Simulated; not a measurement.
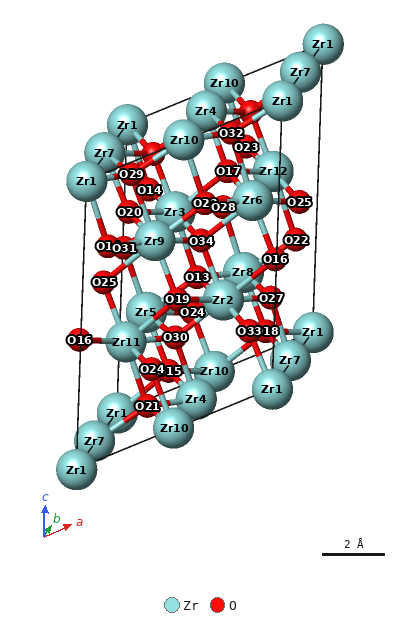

The input geometry of run A (ball-and-stick view of the cell of the calculation, seen slightly off an axis; atoms are numbered from 1 in the order of the input). An atom can appear more than once, as a periodic image.

**What a change does: single-point calculation on Zr$_{12}$O$_{23}$**

System: Zr$_{12}$O$_{23}$ (defect cell, 35 atoms in the cell).
Method of run A: DFT PBE, scalar-relativistic, plane waves, PAW, spin-polarised.

The structure derives from an entry of the Crystallography Open Database. Text and figures count atoms from 1; the logs count them from 0 in places.

**The input, run A**
```yaml
crystal:
  lattice:
    - [-5.07, 5.07, 0.0]
    - [0.0, 5.07, 5.07]
    - [2.535, 7.605, -5.07]
  atoms:
    - { symbol: Zr, position: [0.0035445522, -0.0050748809, -0.0025773524], spin: 0.2 }
    - { symbol: Zr, position: [0.6644376505, 0.3357527257, 0.334670841], spin: 0.2 }
    - { symbol: Zr, position: [0.331558357, 0.6681776947, 0.668178545] }
    - { symbol: Zr, position: [0.5099618302, 0.4965430783, 0.001793552], spin: 0.2 }
    - { symbol: Zr, position: [0.1672377122, 0.8374227381, 0.3318930038] }
    - { symbol: Zr, position: [0.831681503, 0.1691807465, 0.665859529] }
    - { symbol: Zr, position: [-0.0093456042, 0.4959345747, 0.0021032806], spin: 0.2 }
    - { symbol: Zr, position: [0.6629213665, 0.8375510341, 0.3317539768] }
    - { symbol: Zr, position: [0.3323228339, 0.1693379716, 0.6661765957] }
    - { symbol: Zr, position: [0.4959890265, 0.0057651131, 0.0019857607] }
    - { symbol: Zr, position: [0.1671616844, 0.3375872916, 0.3278802377] }
    - { symbol: Zr, position: [0.8329368872, 0.664496272, 0.668912726] }
    - { symbol: O, position: [0.4508945891, 0.6944030708, 0.4028039719] }
    - { symbol: O, position: [0.1179738344, 0.0293038556, 0.7336728976] }
    - { symbol: O, position: [0.2988101671, 0.8080221559, 0.0976576048] }
    - { symbol: O, position: [0.963955273, 0.1408148798, 0.4302111283] }
    - { symbol: O, position: [0.6351017551, 0.4719768972, 0.7623865703] }
    - { symbol: O, position: [0.7951618808, 0.8074449024, 0.0969966447] }
    - { symbol: O, position: [0.4637980681, 0.1409692124, 0.4306449388] }
    - { symbol: O, position: [0.1294652798, 0.4723616028, 0.7628225974] }
    - { symbol: O, position: [0.284371316, 0.3611474002, 0.0682571616] }
    - { symbol: O, position: [0.956405827, 0.6949811712, 0.391938265] }
    - { symbol: O, position: [0.6127510778, 0.0296056396, 0.744606994] }
    - { symbol: O, position: [0.3665709638, 0.0285435216, 0.2381567726] }
    - { symbol: O, position: [0.0343613281, 0.3649983666, 0.565621423] }
    - { symbol: O, position: [0.7022673682, 0.6868453312, 0.9071237501] }
    - { symbol: O, position: [0.8839982267, 0.466402628, 0.2555893345] }
    - { symbol: O, position: [0.5515435129, 0.8065182488, 0.5957967278] }
    - { symbol: O, position: [0.2021386714, 0.1474562598, 0.93722813] }
    - { symbol: O, position: [0.3945290257, 0.4654396713, 0.2545483485] }
    - { symbol: O, position: [0.0454581286, 0.8064411073, 0.5959290735] }
    - { symbol: O, position: [0.711639678, 0.1483711965, 0.9385405304] }
    - { symbol: O, position: [0.8629280133, 0.0424781998, 0.2291647023] }
    - { symbol: O, position: [0.5331080377, 0.3602641875, 0.5725981923] }
    - { symbol: O, position: [0.2031009223, 0.6945125053, 0.8996745066] }
magnetization:
  spin_polarized: true
basis:
  ecutwfc: 420
  fft_grid_basis: typed
kpoints:
  mp_grid: { grid: [2, 2, 2] }
hamiltonian:
  xc: pbe
  pseudopotentials: { kind: paw }
scf:
  occupations: { method: gaussian, width: 0.05 }
output:
  forces: true
  stress: false
  eigenvalues: true
  bader: true
  write_density: true
  volumetric_format: npy
  populations: true
```

Command:
```bash
dft run input.yaml --threads 4 --pin off --max-ram 10240MiB --backend cpu --events-out ev --progress --plain --runs-dir out
```

Hardware: 4 threads of Arm Neoverse N1, 98 GiB of memory available, shared host.

**Output, shortened to warnings, some set-up lines, iterations and results (run A)**
```
WARN: the starting moments were not kept: the SCF closed with an absolute magnetisation of 2.6e-6 μB, where they sum to 0.8 μB in size (4 sites). That is at most 0.1 of that sum. Measured as dr2_m measures the in/out step, that magnetisation stands 2.6e-13 eV from none, at or under the dr2_threshold of 1.0e-7 eV: it is no larger than a step whose dr2_m would equal this threshold. The system may …
Basis set: ecut = 420 eV, 7567 PW (Γ), exchange–correlation on 96×96×128 points (8 copies of the dense FFT grid, shifted against one another)
Symmetry: 1 space group operations
k-points: 8
Initial density: superposition of atomic densities (chi_scale 0.1, normalization cell, long waves kept (reshape's long-wave potential 0.21 eV rms))
[...]
SCF iter   1: F=—  HF=-63317.974384 eV  |F-HF|=—  |Δ(HF+E_count)|=         —  Δρ=2.97e-2 (↑2.89e-2 ↓2.97e-2)  dr2=1.44e1  dr2_m=2.07e-2  M=0.000 μB ∫|m|=0.103 μB  β_m=0.30  …
SCF iter   2: F=—  HF=-63316.340239 eV  |F-HF|=—  |Δ(HF+E_count)|=    1.63e0  Δρ=2.07e-2 (↑2.01e-2 ↓2.07e-2)  dr2=6.37e0  dr2_m=1.03e-2  M=0.000 μB ∫|m|=0.084 μB  β_m=0.54  …
SCF iter   3: F=—  HF=-63315.631624 eV  |F-HF|=—  |Δ(HF+E_count)|=   7.09e-1  Δρ=6.64e-3 (↑6.61e-3 ↓6.64e-3)  dr2=8.31e-1  dr2_m=4.82e-4  M=0.000 μB ∫|m|=0.032 μB  β_m=0.60  …
SCF iter   4: F=—  HF=-63315.644440 eV  |F-HF|=—  |Δ(HF+E_count)|=   1.28e-2  Δρ=1.97e-3 (↑1.96e-3 ↓1.97e-3)  dr2=6.33e-2  dr2_m=6.28e-5  M=0.000 μB ∫|m|=0.006 μB  β_m=0.80  …
SCF iter   5: F=—  HF=-63315.697506 eV  |F-HF|=—  |Δ(HF+E_count)|=   5.31e-2  Δρ=1.50e-3 (↑1.49e-3 ↓1.50e-3)  dr2=3.20e-2  dr2_m=1.62e-6  M=0.000 μB ∫|m|=0.001 μB  β_m=0.70  …
SCF iter   6: F=—  HF=-63315.695671 eV  |F-HF|=—  |Δ(HF+E_count)|=   1.84e-3  Δρ=3.42e-4 (↑3.40e-4 ↓3.42e-4)  dr2=1.56e-3  dr2_m=2.09e-7  M=0.000 μB ∫|m|=0.001 μB  β_m=0.79  …
SCF iter   7: F=—  HF=-63315.697879 eV  |F-HF|=—  |Δ(HF+E_count)|=   2.21e-3  Δρ=1.18e-4 (↑1.18e-4 ↓1.17e-4)  dr2=2.30e-4  dr2_m=3.51e-8  M=0.000 μB ∫|m|=0.000 μB  β_m=0.90  …
SCF iter   8: F=—  HF=-63315.698265 eV  |F-HF|=—  |Δ(HF+E_count)|=   3.86e-4  Δρ=1.16e-4 (↑1.16e-4 ↓1.15e-4)  dr2=1.79e-4  dr2_m=4.83e-9  M=0.000 μB ∫|m|=0.000 μB  β_m=0.76  …
SCF iter   9: F=—  HF=-63315.698249 eV  |F-HF|=—  |Δ(HF+E_count)|=   1.53e-5  Δρ=2.39e-5 (↑2.38e-5 ↓2.39e-5)  dr2=7.35e-6  dr2_m=1.20e-9  M=0.000 μB ∫|m|=0.000 μB  β_m=0.81  …
SCF iter  10: F=—  HF=-63315.698381 eV  |F-HF|=—  |Δ(HF+E_count)|=   1.31e-4  Δρ=8.35e-6 (↑8.31e-6 ↓8.35e-6)  dr2=7.52e-7  dr2_m=2.64e-10  M=0.000 μB ∫|m|=0.000 μB  β_m=0.91  …
SCF iter  11: F=—  HF=-63315.698382 eV  |F-HF|=—  |Δ(HF+E_count)|=   1.56e-6  Δρ=4.14e-6 (↑4.14e-6 ↓4.14e-6)  dr2=2.69e-7  dr2_m=3.19e-11  M=0.000 μB ∫|m|=0.000 μB  β_m=0.89  …
SCF iter  12: F=—  HF=-63315.698382 eV  |F-HF|=—  |Δ(HF+E_count)|=   1.07e-7  Δρ=2.81e-6 (↑2.81e-6 ↓2.81e-6)  dr2=1.09e-7  dr2_m=6.35e-12  M=0.000 μB ∫|m|=0.000 μB  β_m=0.77  …
SCF iter  13: F=-63315.698382 eV  HF=-63315.698382 eV  |F-HF|=3.94e-9  |Δ(HF+E_count)|=   1.05e-8  Δρ=7.10e-7 (↑7.02e-7 ↓7.10e-7)  dr2=7.31e-9  dr2_m=1.29e-12  M=0.000 μB …
SCF 1 converged in 13 iterations: F = -63315.698382 eV  dr2 = 7.31e-9
WARN: the starting moments were not kept: the SCF closed with an absolute magnetisation of 2.6e-6 μB, where they sum to 0.8 μB in size (4 sites). That is at most 0.1 of that sum. Measured as dr2_m measures the in/out step, that magnetisation stands 2.6e-13 eV from none, at or under the …
SCF converged after 13 iterations
Magnetization: 0.0000 μB (141.0000 up, 141.0000 down)
Absolute magnetization: 0.0000 μB (∫|ρ↑−ρ↓|, with the PAW one-centre terms)
Spin contamination: 0.0000 ħ² per cell (⟨S²⟩ above its minimum at these occupations)
[...]
```

Run B used a changed input.

**The two runs side by side**

| quantity | run A | run B |
| --- | --- | --- |
| outcome | converged | converged |
| free energy per atom (eV) | −1809.0200 | −1809.8065 |
| gap on the mesh (eV) | 1.04 | 1.39 |
| net moment of the cell (μB) | 0.00 | 0.00 |
| absolute moment of the cell (μB) | 0.00 | 0.00 |
| largest force (eV/Å) | 0.034 | 4.537 |
| SCF iterations | 13 | 12 |
| irreducible k-points | 8 | 8 |
| plane waves at Γ | 7567 | 7567 |
| wall time (shared host) | 3 min | 3 min |

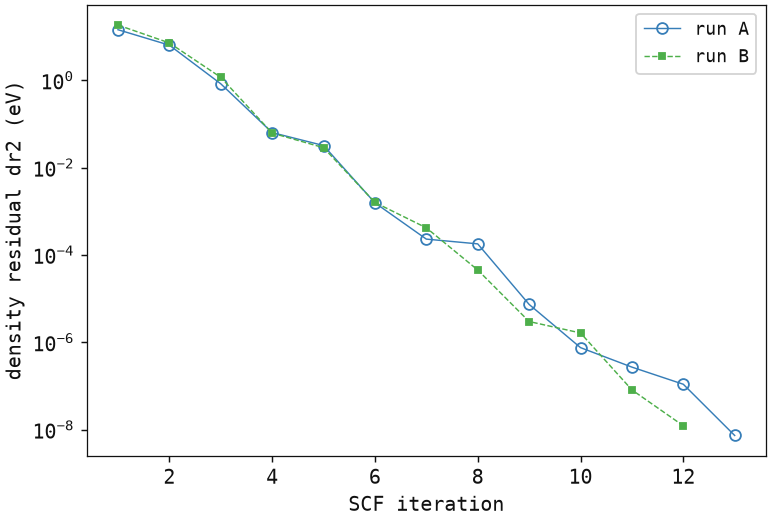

Convergence of the two runs: density residual dr2 against the SCF iteration. Run A takes 13 iterations in all, and run B takes 12.

Which change of the input explains these differences?

The change (lines with − go, lines with + come):
```diff
+total_charge: 2
```

The total energies belong to different systems, so their difference says nothing on which is more stable or more accurate. The gap on the mesh goes from 1.04 to 1.39 eV. The largest force goes from 0.034 to 4.537 eV/Å. A charged cell is computed with a uniform neutralising background, so its energy and pressure depend on the cell and aren't those of a real crystal. The SCF takes 12 iterations against 13.

**Output, shortened to warnings, some set-up lines, iterations and results (run B)**
```
WARN: the starting moments were not kept: the SCF closed with an absolute magnetisation of 5.5e-6 μB, where they sum to 0.8 μB in size (4 sites). That is at most 0.1 of that sum. Measured as dr2_m measures the in/out step, that magnetisation stands 1.2e-12 eV from none, at or under the dr2_threshold of 1.0e-7 eV: it is no larger than a step whose dr2_m would equal this threshold. The system may …
Basis set: ecut = 420 eV, 7567 PW (Γ), exchange–correlation on 96×96×128 points (8 copies of the dense FFT grid, shifted against one another)
Symmetry: 1 space group operations
k-points: 8
Initial density: superposition of atomic densities (chi_scale 0.1, normalization cell, long waves kept (reshape's long-wave potential 0.21 eV rms))
[...]
SCF iter   1: F=—  HF=-63346.889445 eV  |F-HF|=—  |Δ(HF+E_count)|=         —  Δρ=3.43e-2 (↑3.38e-2 ↓3.43e-2)  dr2=1.84e1  dr2_m=2.04e-2  M=0.000 μB ∫|m|=0.116 μB  β_m=0.30  …
SCF iter   2: F=—  HF=-63344.300640 eV  |F-HF|=—  |Δ(HF+E_count)|=    2.59e0  Δρ=2.23e-2 (↑2.18e-2 ↓2.23e-2)  dr2=7.17e0  dr2_m=1.02e-2  M=0.000 μB ∫|m|=0.094 μB  β_m=0.50  …
SCF iter   3: F=—  HF=-63343.198730 eV  |F-HF|=—  |Δ(HF+E_count)|=    1.10e0  Δρ=8.37e-3 (↑8.28e-3 ↓8.37e-3)  dr2=1.17e0  dr2_m=9.05e-4  M=0.000 μB ∫|m|=0.043 μB  β_m=0.60  …
SCF iter   4: F=—  HF=-63343.183401 eV  |F-HF|=—  |Δ(HF+E_count)|=   1.53e-2  Δρ=2.09e-3 (↑2.08e-3 ↓2.09e-3)  dr2=6.17e-2  dr2_m=6.46e-5  M=0.000 μB ∫|m|=0.008 μB  β_m=0.80  …
SCF iter   5: F=—  HF=-63343.225661 eV  |F-HF|=—  |Δ(HF+E_count)|=   4.23e-2  Δρ=1.45e-3 (↑1.44e-3 ↓1.45e-3)  dr2=2.86e-2  dr2_m=1.67e-6  M=0.000 μB ∫|m|=0.001 μB  β_m=0.67  …
SCF iter   6: F=—  HF=-63343.223954 eV  |F-HF|=—  |Δ(HF+E_count)|=   1.71e-3  Δρ=3.58e-4 (↑3.58e-4 ↓3.55e-4)  dr2=1.59e-3  dr2_m=5.07e-7  M=0.000 μB ∫|m|=0.001 μB  β_m=0.84  …
SCF iter   7: F=—  HF=-63343.226537 eV  |F-HF|=—  |Δ(HF+E_count)|=   2.58e-3  Δρ=1.75e-4 (↑1.74e-4 ↓1.75e-4)  dr2=4.17e-4  dr2_m=2.56e-8  M=0.000 μB ∫|m|=0.000 μB  β_m=0.71  …
SCF iter   8: F=—  HF=-63343.226577 eV  |F-HF|=—  |Δ(HF+E_count)|=   4.01e-5  Δρ=6.01e-5 (↑5.99e-5 ↓6.01e-5)  dr2=4.52e-5  dr2_m=2.40e-8  M=0.000 μB ∫|m|=0.000 μB  β_m=0.67  …
SCF iter   9: F=—  HF=-63343.226737 eV  |F-HF|=—  |Δ(HF+E_count)|=   1.60e-4  Δρ=1.75e-5 (↑1.72e-5 ↓1.75e-5)  dr2=2.98e-6  dr2_m=5.18e-9  M=0.000 μB ∫|m|=0.000 μB  β_m=0.84  …
SCF iter  10: F=—  HF=-63343.226744 eV  |F-HF|=—  |Δ(HF+E_count)|=   7.18e-6  Δρ=1.11e-5 (↑1.11e-5 ↓1.11e-5)  dr2=1.63e-6  dr2_m=3.24e-10  M=0.000 μB ∫|m|=0.000 μB  β_m=0.70  …
SCF iter  11: F=—  HF=-63343.226744 eV  |F-HF|=—  |Δ(HF+E_count)|=   1.29e-7  Δρ=2.39e-6 (↑2.38e-6 ↓2.39e-6)  dr2=8.10e-8  dr2_m=7.31e-11  M=0.000 μB ∫|m|=0.000 μB  β_m=0.71  …
SCF iter  12: F=-63343.226744 eV  HF=-63343.226744 eV  |F-HF|=8.98e-9  |Δ(HF+E_count)|=   7.72e-8  Δρ=9.19e-7 (↑9.19e-7 ↓8.88e-7)  dr2=1.22e-8  dr2_m=5.48e-12  M=0.000 μB …
SCF 1 converged in 12 iterations: F = -63343.226744 eV  dr2 = 1.22e-8
WARN: the starting moments were not kept: the SCF closed with an absolute magnetisation of 5.5e-6 μB, where they sum to 0.8 μB in size (4 sites). That is at most 0.1 of that sum. Measured as dr2_m measures the in/out step, that magnetisation stands 1.2e-12 eV from none, at or under the …
SCF converged after 12 iterations
Magnetization: 0.0000 μB (140.0000 up, 140.0000 down)
Absolute magnetization: 0.0000 μB (∫|ρ↑−ρ↓|, with the PAW one-centre terms)
Spin contamination: 0.0000 ħ² per cell (⟨S²⟩ above its minimum at these occupations)
[...]
```

For both runs: Warnings: starting moments were lost or changed. For run B: The cell is charged and computed with a neutralising background, so its energy and pressure depend on the cell and aren't those of a real crystal.
